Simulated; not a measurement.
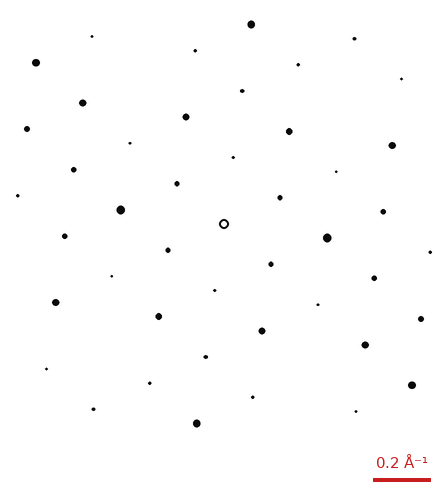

Simulated selected-area electron diffraction pattern (100 kV, kinematic approximation, thin crystal, B = 0.5 Å² for all atoms).

Phase: Ge, space group P4_32_12 (No. 96), a = 6.00 Å, c = 7.15 Å. Structure: the geometry relaxed with DFT, PBE, plane waves (420 eV) with PAW, scalar-relativistic.

Q: Which low-index zone axis gives this pattern?

A: The spots form a centred rectangular net with both shortest vectors at d = 4.60 Å, 65.6° apart. They index as -1 0 1 and 0 -1 1, so the zone axis is [111] (or an equivalent direction of <111>).

Q: Which reflections of this zone are missing, and why?

A: Reflections such as 1 -3 2, 3 -1 -2 are allowed by the space group alone, but for these atoms absent or too weak to see.

Run time: the PBE relaxation behind this (12 atoms in its input) took 48 s of wall time on 2 threads (processor not recorded). The program was a development build.
